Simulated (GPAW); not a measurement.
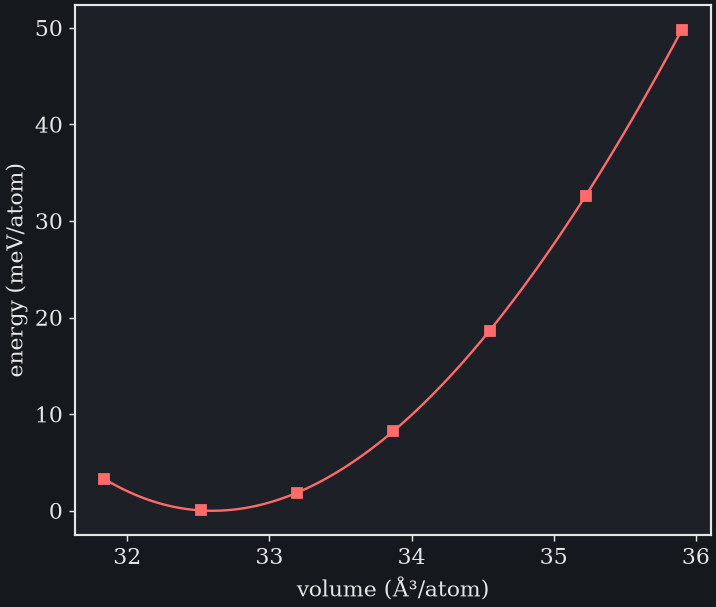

Plotted: energy against volume for Bi₂Te₃, space group R-3m (No. 166).

The given structure:
```cif
data_structure
_symmetry_space_group_name_H-M 'P 1'
_symmetry_Int_Tables_number 1
_cell_length_a 10.4763
_cell_length_b 10.4763
_cell_length_c 10.4763
_cell_angle_alpha 24.166
_cell_angle_beta 24.166
_cell_angle_gamma 24.166
_cell_volume 169.36
loop_
_atom_site_label
_atom_site_type_symbol
_atom_site_fract_x
_atom_site_fract_y
_atom_site_fract_z
_atom_site_occupancy
Bi1 Bi 0.60000 0.60000 0.60000 1
Bi2 Bi 0.40000 0.40000 0.40000 1
Te1 Te 0.79050 0.79050 0.79050 1
Te2 Te 0.20950 0.20950 0.20950 1
Te3 Te 0.00000 0.00000 0.00000 1
```

How it was computed, with GPAW 26.7.0: PAW DFT in plane waves, on a grid or in atomic orbitals, no spin polarisation; energies at scaled volumes of the given cell, shape and fractions fixed, counted from the fit's minimum, third-order Birch-Murnaghan fit. Level: LDA.

k mesh 5×5×5; occupations Fermi–Dirac; smearing width 0.05 eV; potentials GPAW PAW data sets (gpaw data 1.2.1); wave cutoff 600 eV; program settings basis pw.

From this curve and the settings, what does the calculation give for the pressure at the same points?

The pressure falls from 1.40 GPa at volume 31.84 Å³/atom to −4.44 GPa at 35.90 Å³/atom, and changes sign near 32.59 Å³/atom.

```csv
volume (Å³/atom),pressure (GPa)
31.84,1.40
32.52,0.12
33.19,-1.01
33.87,-2.02
34.55,-2.92
35.23,-3.72
35.90,-4.44
```

Note: spin-orbit coupling left out, heavy elements; the atomic fractions, and in a volume scan the shape, are frozen while scaling, which makes layered, chain and framework solids too stiff.

Timing: the LDA equation of state behind this (5 atoms in its input) took 8.1 min of wall time on 4 MPI ranks of Arm Neoverse V2. The host was shared, so the time is rough.
